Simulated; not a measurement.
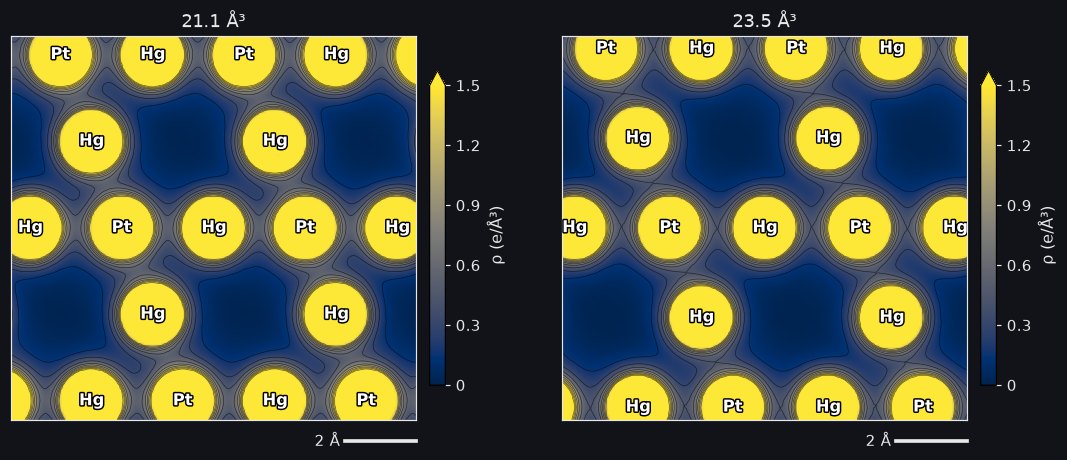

Hg₄Pt. The valence pseudo-density of cells scaled evenly to different volumes (given per atom above each panel), on the (010) plane of each (indices in the axes of the cell below), at one length scale and on one colour scale.

These are results of DFT r2SCAN, scalar-relativistic, plane waves, PAW, not measurements.

The largest cell:

```cif
data_structure
_symmetry_space_group_name_H-M 'P 1'
_symmetry_Int_Tables_number 1
_cell_length_a 5.3422
_cell_length_b 5.3422
_cell_length_c 5.3422
_cell_angle_alpha 109.471
_cell_angle_beta 109.471
_cell_angle_gamma 109.471
_cell_volume 117.36
loop_
_atom_site_label
_atom_site_type_symbol
_atom_site_fract_x
_atom_site_fract_y
_atom_site_fract_z
_atom_site_occupancy
Hg1 Hg 0.50000 0.50000 0.50000 1
Hg2 Hg 0.50000 0.00000 0.00000 1
Hg3 Hg 0.00000 0.00000 0.50000 1
Hg4 Hg 0.00000 0.50000 0.00000 1
Pt1 Pt 0.00000 0.00000 0.00000 1
```

| volume (Å³/atom) | Hg–Pt contact in the plane (Å) | ρ at its midpoint (e/Å³) | pressure (GPa) | 
| --- | --- | --- | --- |
| 21.08 | 2.577 | 0.540 | 20.0 | 
| 22.49 | 2.633 | ? | ? | 
| 23.47 | 2.671 | 0.448 | 5.0 | 

Question: Estimate the missing row, and compare with the calculation.

Answer: Over the known rows ln ρ falls by 1.99 per Å of Hg–Pt distance (the line through the two), which gives 0.483 e/Å³ at 2.633 Å; the calculation gives 0.482 e/Å³. For the pressure, a straight line in volume between the neighbouring rows gives 11.2 GPa; the calculation gives 10.0, lower because pressure rises ever faster on compression.

Timing: 3 timed runs behind this (inputs of 5 atoms) took 97 to 99 s of wall time each, on one thread of Arm Neoverse V1. Launch command: `dft run input.yaml --threads 1 --pin off --max-ram 2560MiB --backend cpu --events-out ev --progress --plain --runs-dir out`. The hosts were shared, and the program was a development build.
